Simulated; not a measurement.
```
Hf O
1.0
     5.05980    0.00000    0.00000
     0.00000   10.01720    0.00000
     0.00000    0.00000    5.22760
Hf O
8 16
Direct
  0.74514 0.88454 0.96487
  0.24514 0.61546 0.03513
  0.25486 0.38454 0.53513
  0.75486 0.11546 0.46487
  0.25486 0.11546 0.03513
  0.75486 0.38454 0.96487
  0.74514 0.61546 0.46487
  0.24514 0.88454 0.53513
  0.87050 0.79075 0.62401
  0.37050 0.70925 0.37599
  0.12950 0.29075 0.87599
  0.62950 0.20925 0.12401
  0.12950 0.20925 0.37599
  0.62950 0.29075 0.62401
  0.87050 0.70925 0.12401
  0.37050 0.79075 0.87599
  0.50288 0.97644 0.26172
  0.00288 0.52356 0.73828
  0.49712 0.47644 0.23828
  0.99712 0.02356 0.76172
  0.49712 0.02356 0.73828
  0.99712 0.47644 0.26172
  0.50288 0.52356 0.76172
  0.00288 0.97644 0.23828
```

Space group Pbca; computed pressure about 6 GPa in this cell.

All numbers below come from DFT, PBE, plane-wave PAW, default files, scalar-relativistic, frozen cores.

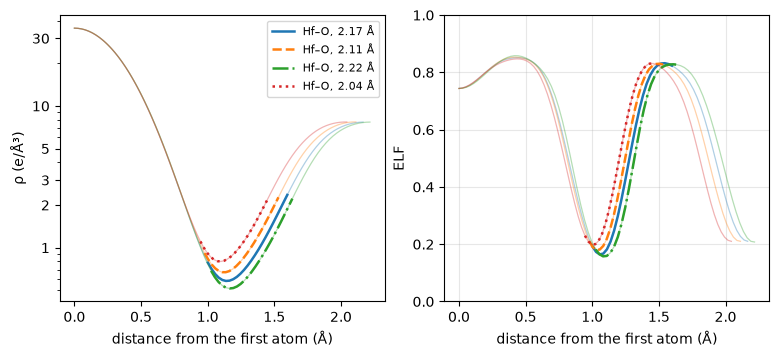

HfO₂. Valence electron density and ELF along straight lines between neighbouring atoms. Thin, pale parts lie inside the atomic spheres.

In a PAW calculation such maps are meaningful between the atoms, not at the nuclei.

**Compare the contacts.**

Hf–O (2.17 Å): the density is about 0.61 e/Å³ at the midpoint; the ELF peaks at about 0.85 in the valence shell of O, 0.6 Å from its nucleus, and drops to about 0.15 between the two atoms (no shared electron pair shows on this line).
Hf–O (2.11 Å): the density is about 0.72 e/Å³ at the midpoint; the ELF peaks at about 0.85 in the valence shell of O, 0.6 Å from its nucleus, and drops to about 0.20 between the two atoms: no shared electron pair shows on this line.
Hf–O (2.22 Å): ρ is about 0.54 e/Å³ halfway; the ELF peaks at about 0.85 in the valence shell of O, 0.6 Å from its nucleus, and drops to about 0.15 between the two atoms: no shared electron pair shows on this line.
Hf–O (2.04 Å): ρ at the midpoint is about 0.86 e/Å³; the ELF peaks at about 0.85 in the valence shell of O, 0.6 Å from its nucleus, and drops to about 0.20 between the two atoms; no shared electron pair shows on this line.

Time and hardware: the run behind this (24 atoms in its input) took 5.6 min of wall time on one thread of Intel Xeon Platinum 8259CL (Skylake/Cascade Lake), with a peak memory of 1.1 GiB. Launch command: `dft run input.yaml --threads 1 --pin off --max-ram 3072MiB --backend cpu --events-out ev --progress --plain --runs-dir out`. The host was shared with other jobs. The program was a development build.
